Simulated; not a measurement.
# Two runs on Al₂Cu

System: Al₂Cu (I4/mcm, 12 atoms in the cell).
Method of the first run: DFT PBEsol, scalar-relativistic, plane waves, PAW, no spin polarisation.

The structure derives from a Materials Project entry. Text and figures count atoms from 1; the logs count them from 0 in places.

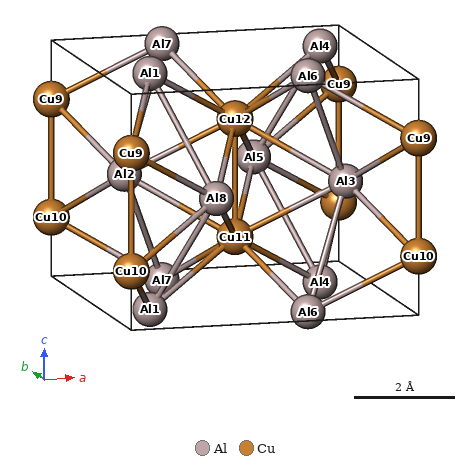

**Figure 1.** The structure (ball-and-stick view of the cell of the calculation, seen slightly off an axis; atoms are numbered from 1 in the order of the input).

The input, the first run:
```yaml
crystal:
  lattice:
    - [5.9923500371, 0.0, 0.0]
    - [0.0, 5.9923500371, 0.0]
    - [0.0, 0.0, 4.8287015638]
  atoms:
    - { symbol: Al, position: [0.1593393174, 0.3406606826, 0.0] }
    - { symbol: Al, position: [0.1593393174, 0.6593393174, 0.5] }
    - { symbol: Al, position: [0.8406606826, 0.3406606826, 0.5] }
    - { symbol: Al, position: [0.8406606826, 0.6593393174, 0.0] }
    - { symbol: Al, position: [0.6593393174, 0.8406606826, 0.5] }
    - { symbol: Al, position: [0.6593393174, 0.1593393174, 0.0] }
    - { symbol: Al, position: [0.3406606826, 0.8406606826, 0.0] }
    - { symbol: Al, position: [0.3406606826, 0.1593393174, 0.5] }
    - { symbol: Cu, position: [0.0, 0.0, 0.75] }
    - { symbol: Cu, position: [0.0, 0.0, 0.25] }
    - { symbol: Cu, position: [0.5, 0.5, 0.25] }
    - { symbol: Cu, position: [0.5, 0.5, 0.75] }
basis:
  ecutwfc: 420
kpoints:
  mp_grid: { grid: [6, 6, 8] }
hamiltonian:
  xc: pbesol
scf:
  occupations: { method: gaussian, width: 0.1 }
output:
  forces: true
  stress: true
  eigenvalues: true
```

Command:
```bash
dft run input.yaml --threads 1 --pin off --max-ram 2560MiB --backend cpu --events-out ev --progress --plain --runs-dir out
```

Hardware: 1 thread of AMD EPYC (Zen 4), 32 GiB of memory available, shared host.

Output, shortened to warnings, some set-up lines, iterations and results (the first run):
```
Basis set: ecut = 420 eV, 3357 PW (Γ), exchange–correlation on 90×90×72 points (8 copies of the dense FFT grid, shifted against one another)
Symmetry: 32 space group operations
k-points: 50 of 288
Initial density: superposition of atomic densities (neutral atoms: chi_scale 0, normalization atom), corrected by the library's trained network
[...]
SCF iter   1: F=—  HF=-30553.602060 eV  |F-HF|=—  |Δ(HF+E_count)|=         —  Δρ=5.71e-3  dr2=2.76e-2  ethr=1.77e-3  ⟨swp⟩=6.9  Hψ=12808  notcnv=0  defer=17
SCF iter   2: F=—  HF=-30553.593544 eV  |F-HF|=—  |Δ(HF+E_count)|=   8.52e-3  Δρ=1.42e-3  dr2=8.48e-3  ethr=2.76e-5  ⟨swp⟩=2.2  Hψ=5761  notcnv=0  defer=30
SCF iter   3: F=—  HF=-30553.592451 eV  |F-HF|=—  |Δ(HF+E_count)|=   1.09e-3  Δρ=9.62e-4  dr2=3.32e-3  ethr=8.48e-6  ⟨swp⟩=1.1  Hψ=2868  notcnv=0  defer=30
SCF iter   4: F=—  HF=-30553.591537 eV  |F-HF|=—  |Δ(HF+E_count)|=   9.14e-4  Δρ=1.87e-4  dr2=4.25e-5  ethr=3.32e-6  ⟨swp⟩=2.0  Hψ=4515  notcnv=0  defer=30
SCF iter   5: F=—  HF=-30553.591540 eV  |F-HF|=—  |Δ(HF+E_count)|=   3.52e-6  Δρ=2.71e-5  dr2=2.37e-6  ethr=4.25e-8  ⟨swp⟩=2.2  Hψ=4345  notcnv=0  defer=30
SCF iter   6: F=—  HF=-30553.591540 eV  |F-HF|=—  |Δ(HF+E_count)|=   4.44e-7  Δρ=9.62e-6  dr2=1.21e-7  ethr=2.37e-9  ⟨swp⟩=2.0  Hψ=4541  notcnv=0  defer=30
SCF iter   7: F=-30553.591540 eV  HF=-30553.591540 eV  |F-HF|=3.76e-8  |Δ(HF+E_count)|=   3.00e-9  Δρ=4.23e-6  dr2=2.10e-8  ethr=1.00e-10  ⟨swp⟩=8.4  Hψ=11024  notcnv=0
SCF 1 converged in 7 iterations: F = -30553.591540 eV  dr2 = 2.10e-8
SCF converged after 7 iterations
Free energy (F): -30553.591540 eV
Harris-Foulkes:  -30553.591540 eV  (|F-HF|=3.76e-8)
Internal energy: -30553.577435 eV  (E = F + TS)
E sigma→0 (E₀):  -30553.584487 eV
Entropy (-TS):   -0.014104 eV (-1.175 meV/atom)
Fermi energy:    10.731003 eV
--- Per-component energies (eV) ---
  E_band       = -1835.072807
  E_kinetic    = 1388.902235
  E_local      = -24721.983464  (includes V_loc(G=0)·N_el)
  E_nonlocal   = 1626.007263
  E_hartree    = 11183.880388
  E_xc         = -678.190220
  E_vxc        = -704.012378  (∫ρ·V_xc dr)
  E_paw        = -10123.817179  (= ΣΔE_a)
  E_vpaw       = -1791.772443  (= ΣTr[D̂ρ^β])
  E_aug_tail   = 0.001051  (compensation charges beyond the density's cutoff)
  E_ewald      = -9229.355431
  E_core_change = 0.977921  (= ΣΔE_core)
  E_smearing   = -0.014104  (= −TS)
  E_closure    = -0.000000  (closes the sum)
  Σ components = -30553.591540   (vs F -30553.591540, Δ=0.00e0)
--- Forces (eV/Å), atoms counted from 1 ---
  atom   1  Al    -0.01773863     0.01773863     0.00000000
  atom   2  Al    -0.01773863    -0.01773863     0.00000000
  atom   3  Al     0.01773863     0.01773863    -0.00000000
  atom   4  Al     0.01773863    -0.01773863     0.00000000
  atom   5  Al    -0.01773863     0.01773863     0.00000000
  atom   6  Al    -0.01773863    -0.01773863     0.00000000
  atom   7  Al     0.01773863     0.01773863    -0.00000000
  atom   8  Al     0.01773863    -0.01773863     0.00000000
  atom   9  Cu    -0.00000000     0.00000000     0.00000000
  atom  10  Cu    -0.00000000     0.00000000     0.00000000
  atom  11  Cu    -0.00000000     0.00000000     0.00000000
  atom  12  Cu    -0.00000000     0.00000000     0.00000000
  max |Σ_I F_I| component: 3.64e-17 eV/Å
--- Stress (GPa, compression-positive) ---
        0.175558       0.000000       0.000000
        0.000000       0.175558       0.000000
        0.000000       0.000000      -0.245865
  P = ⅓ Tr σ = 0.0351 GPa (0.351 kbar)
```

The input of the second run differs as follows (lines with − go, lines with + come):
```diff
-    - [5.9923500371, 0.0, 0.0]
-    - [0.0, 5.9923500371, 0.0]
-    - [0.0, 0.0, 4.8287015638]
+    - [6.0100706142, 0.0, 0.0]
+    - [0.0, 6.0100706142, 0.0]
+    - [0.0, 0.0, 4.7804145481]
-    - { symbol: Al, position: [0.1593393174, 0.3406606826, 0.0] }
-    - { symbol: Al, position: [0.1593393174, 0.6593393174, 0.5] }
-    - { symbol: Al, position: [0.8406606826, 0.3406606826, 0.5] }
-    - { symbol: Al, position: [0.8406606826, 0.6593393174, 0.0] }
-    - { symbol: Al, position: [0.6593393174, 0.8406606826, 0.5] }
-    - { symbol: Al, position: [0.6593393174, 0.1593393174, 0.0] }
-    - { symbol: Al, position: [0.3406606826, 0.8406606826, 0.0] }
-    - { symbol: Al, position: [0.3406606826, 0.1593393174, 0.5] }
+    - { symbol: Al, position: [0.1583680497, 0.3416319503, 0.0] }
+    - { symbol: Al, position: [0.1583680497, 0.6583680497, 0.5] }
+    - { symbol: Al, position: [0.8416319503, 0.3416319503, 0.5] }
+    - { symbol: Al, position: [0.8416319503, 0.6583680497, 0.0] }
+    - { symbol: Al, position: [0.6583680497, 0.8416319503, 0.5] }
+    - { symbol: Al, position: [0.6583680497, 0.1583680497, 0.0] }
+    - { symbol: Al, position: [0.3416319503, 0.8416319503, 0.0] }
+    - { symbol: Al, position: [0.3416319503, 0.1583680497, 0.5] }
+  max_iter: 60
+magnetization:
+  spin_polarized: true
+  initial_magnetization: 15
```

What does this change do to the results?

With the same functional and potentials, the second run lies 0.46 meV per atom higher. The pressure goes from 0.04 to 0.51 GPa. The largest force goes from 0.025 to 0.000 eV/Å. The volume per atom goes from 14.45 to 14.39 Å³. With spin allowed, the absolute moment of the cell comes to 0.00 μB. The SCF takes 16 iterations against 7. The plane waves at Γ go from 3357 to 3347. On the same kind of shared host the second run took about 4.5 times as long. The two runs start from different initial densities, which also moves the count.

Output, shortened to warnings, some set-up lines, iterations and results (the second run):
```
WARN: the starting moments were not kept: the SCF closed with an absolute magnetisation of 5.5e-6 μB, where they sum to 15 μB in size (12 sites). That is at most 0.1 of that sum. Measured as dr2_m measures the in/out step, that magnetisation stands 1.4e-12 eV from none, at or under the dr2_threshold of 1.0e-7 eV: it is no larger than a step whose dr2_m would equal this threshold. The system may …
Basis set: ecut = 420 eV, 3347 PW (Γ), exchange–correlation on 90×90×64 points (8 copies of the dense FFT grid, shifted against one another)
Symmetry: 32 space group operations
k-points: 50 of 288
Initial density: superposition of atomic densities (chi_scale 0.1, normalization cell)
[...]
SCF iter   1: F=—  HF=-30549.769836 eV  |F-HF|=—  |Δ(HF+E_count)|=         —  Δρ=2.52e-1 (↑1.47e-1 ↓2.52e-1)  dr2=2.15e2  dr2_m=4.55e0  M=15.000 μB ∫|m|=15.000 μB  β_m=1.00  …
SCF iter   2: F=—  HF=-30561.060454 eV  |F-HF|=—  |Δ(HF+E_count)|=         —  Δρ=2.26e-1 (↑6.41e-2 ↓2.26e-1)  dr2=3.03e1  dr2_m=3.12e1  M=1.629 μB ∫|m|=1.682 μB  β_m=0.30  …
SCF iter   3: F=—  HF=-30552.062632 eV  |F-HF|=—  |Δ(HF+E_count)|=    9.00e0  Δρ=1.15e-1 (↑1.15e-1 ↓6.93e-2)  dr2=3.39e0  dr2_m=1.31e1  M=1.597 μB ∫|m|=1.708 μB  β_m=0.30  …
SCF iter   4: F=—  HF=-30552.543300 eV  |F-HF|=—  |Δ(HF+E_count)|=   4.81e-1  Δρ=7.16e-2 (↑6.96e-2 ↓7.16e-2)  dr2=5.15e-1  dr2_m=7.76e0  M=1.034 μB ∫|m|=1.139 μB  β_m=0.30  …
SCF iter   5: F=—  HF=-30553.126036 eV  |F-HF|=—  |Δ(HF+E_count)|=   5.83e-1  Δρ=5.70e-2 (↑5.70e-2 ↓4.57e-2)  dr2=1.11e-1  dr2_m=4.16e0  M=0.762 μB ∫|m|=0.863 μB  β_m=0.30  …
[... 7 lines ...]
SCF iter  13: F=—  HF=-30553.586017 eV  |F-HF|=—  |Δ(HF+E_count)|=   5.45e-5  Δρ=1.77e-5 (↑1.77e-5 ↓1.25e-5)  dr2=3.03e-7  dr2_m=1.77e-7  M=0.000 μB ∫|m|=0.001 μB  β_m=0.90  …
SCF iter  14: F=—  HF=-30553.586012 eV  |F-HF|=—  |Δ(HF+E_count)|=   5.16e-6  Δρ=4.84e-6 (↑4.84e-6 ↓3.70e-6)  dr2=5.32e-8  dr2_m=1.28e-8  M=0.000 μB ∫|m|=0.000 μB  β_m=0.95  …
SCF iter  15: F=—  HF=-30553.586012 eV  |F-HF|=—  |Δ(HF+E_count)|=   3.92e-8  Δρ=5.26e-7 (↑4.97e-7 ↓5.26e-7)  dr2=9.19e-10  dr2_m=2.73e-10  M=0.000 μB ∫|m|=0.000 μB  β_m=0.97 …
SCF iter  16: F=-30553.586012 eV  HF=-30553.586012 eV  |F-HF|=1.09e-11  |Δ(HF+E_count)|=  8.88e-10  Δρ=9.13e-8 (↑7.66e-8 ↓9.13e-8)  dr2=3.78e-11  dr2_m=5.03e-12  M=0.000 μB …
SCF 1 converged in 16 iterations: F = -30553.586012 eV  dr2 = 3.78e-11
WARN: the starting moments were not kept: the SCF closed with an absolute magnetisation of 5.5e-6 μB, where they sum to 15 μB in size (12 sites). That is at most 0.1 of that sum. Measured as dr2_m measures the in/out step, that magnetisation stands 1.4e-12 eV from none, at or under the …
SCF converged after 16 iterations
Magnetization: 0.0000 μB (50.0000 up, 50.0000 down)
Absolute magnetization: 0.0000 μB (∫|ρ↑−ρ↓|, with the PAW one-centre terms)
Spin contamination: 0.0000 ħ² per cell (⟨S²⟩ above its minimum at these occupations)
Per-site moments (μB) at R_I (Å): [(7.322857558854865e-8, 1.0557070363999113), (7.322857549903984e-8, 1.0557070363999113), (7.322857564897332e-8, 1.0557070363999113), (7.322857562158862e-8, 1.0557070363999113), (7.322857529551126e-8, 1.0557070363999113), (7.322857555231635e-8, 1.0557070363999113), …
Free energy (F): -30553.586012 eV
Harris-Foulkes:  -30553.586012 eV  (|F-HF|=1.09e-11)
Internal energy: -30553.568482 eV  (E = F + TS)
E sigma→0 (E₀):  -30553.577247 eV
[...]
```

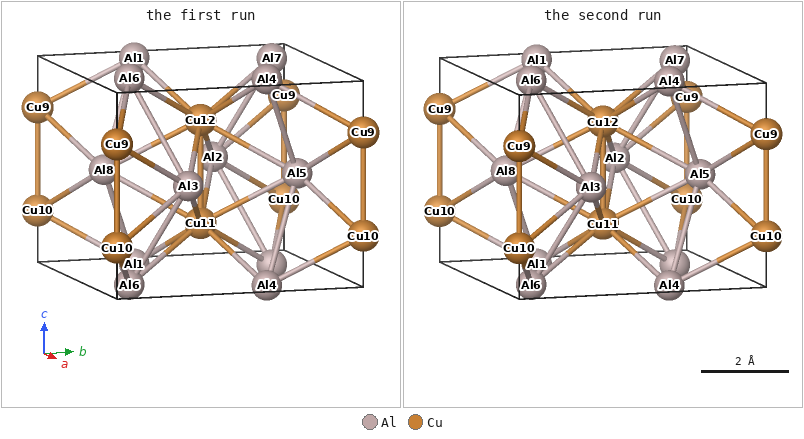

**Figure 2.** The two input geometries at one scale (ball-and-stick view of the cell of the calculation, seen slightly off an axis). The largest moves relative to the cell, 0.008 Å, are those of 8 atoms (Al1, Al2, Al3, Al4 and others). Cu stays in place. (The mean shift of all atoms is removed.) The volume changes by −0.4 %, with a = b 5.992 → 6.010 Å (+0.3 %), c 4.829 → 4.780 Å (−1.0 %). Among the contacts that change: Cu11–Cu12 2.414 → 2.390 Å, Al1–Al8 2.862 → 2.853 Å, Al1–Al4 2.701 → 2.692 Å.

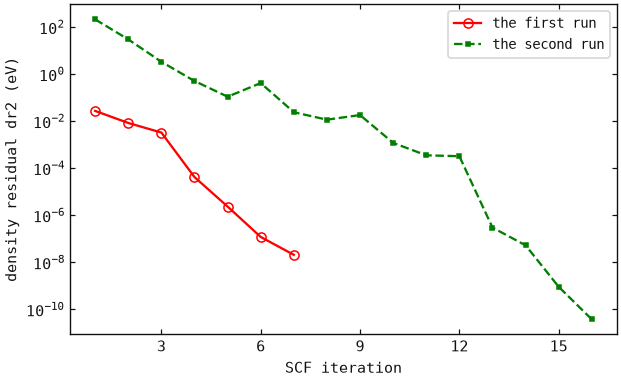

**Figure 3.** Convergence of the two runs: density residual dr2 against the SCF iteration. The first run takes 7 iterations in all, and the second run takes 16.

The two runs side by side:

```tsv
quantity	the first run	the second run
outcome	converged	converged
free energy per atom (eV)	−2546.1326	−2546.1322
energy per atom, smearing taken to zero (eV)	−2546.1320	−2546.1314
gap on the mesh (eV)	0.00	0.00
pressure (GPa)	0.04	0.51
volume per atom (Å³)	14.45	14.39
largest force (eV/Å)	0.025	0.000
SCF iterations	7	16
irreducible k-points	50	50
plane waves at Γ	3357	3347
net moment of the cell (μB)	–	0.00
absolute moment of the cell (μB)	–	0.00
wall time (shared host)	14 s	62 s
```

For the second run: The input was spoiled on purpose: a spin that needn't suit the system (`magnetization`). It hardly changed the energy here: the run converged to that of the sound run within 1 meV per atom. Warnings: starting moments were lost or changed.
